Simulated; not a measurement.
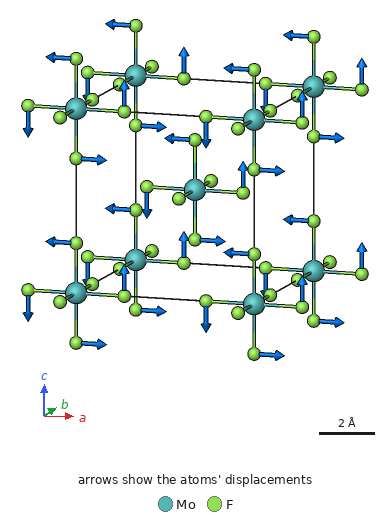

One vibrational mode of solid MoF6 at the zone centre. The blue arrows are the displacements of the atoms (eigenvector over the root of the mass), of arbitrary overall length and sign. A ball-and-stick model of the conventional cell (2 times the calculation's cell), seen slightly off an axis. Lengths and directions refer to the drawn axes.

Level of theory: DFT PBE, scalar-relativistic, plane waves, PAW. Settings: plane-wave cutoff 420 eV; k-point mesh 6 × 6 × 6; occupations fixed; no spin polarisation.

Frequencies are those without the non-analytic (LO–TO) term.

Question: What mode is this, and where does it lie in the spectrum?

Answer: This is the T₁g mode (triply degenerate; one member of the set is drawn) at 0.67i THz, the lowest optical level, silent by symmetry (neither infrared- nor Raman-active). The Mo atoms stay at rest; atoms of one kind move against one another, with no net shift of their sublattice; the F–Mo bond lengths don't change to first order, so for these it is a bending, tilting or sliding motion. The frequency is imaginary, so the structure is unstable against this distortion. Freezing in the drawn pattern lowers the space group from Im-3m to I4/m (No. 87).

The PBE phonon run behind this took 9 min (wall time) on one thread of Intel Xeon at 2.7 GHz, with a peak memory of 1.5 GiB. Launch command: `dft run input.yaml --threads 1 --pin off --max-ram 2560MiB --backend cpu --events-out ev --progress --plain --runs-dir out`. The host was shared, and the program was a development build.
